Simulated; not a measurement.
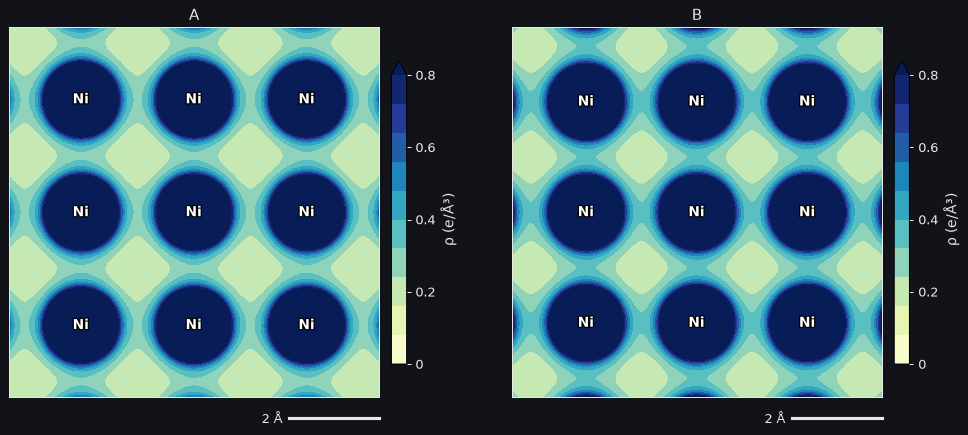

Ni. The valence pseudo-density of two cells that differ in size, on the (101) plane of each (indices in the axes of the calculation cell), at one length scale and on one colour scale: A has 11.3 Å³ an atom and B 10.6.

These are results of an electronic-structure code, DFT, PBE, PAW with the program's default frozen-core files, scalar-relativistic, not measurements.

The density is the valence pseudo-density of a PAW calculation; it isn't the true density close to the nuclei.

The larger cell:

```
CELL_PARAMETERS angstrom
0.00000 1.77966 1.77966
1.77966 0.00000 1.77966
1.77966 1.77966 0.00000
ATOMIC_POSITIONS crystal
Ni 0.00000 0.00000 0.00000
```

The smaller cell: a = 2.466 Å, b = 2.466 Å, c = 2.466 Å, α = 60.00°, β = 60.00°, γ = 60.00°.

Q: What changes from the larger cell to the smaller?

A: From the larger cell to the smaller, the shortest Ni–Ni contact goes from 2.52 to 2.47 Å, and the density at its midpoint from 0.3 to 0.34 e/Å³; the pressure goes from −6 to 6 GPa.

Of two timed runs behind this, the shorter took 7.6 s of wall time and the longer 13 s, on one thread of Intel Xeon Platinum 8488C (Sapphire Rapids). The hosts were shared with other jobs. The program was a development build.
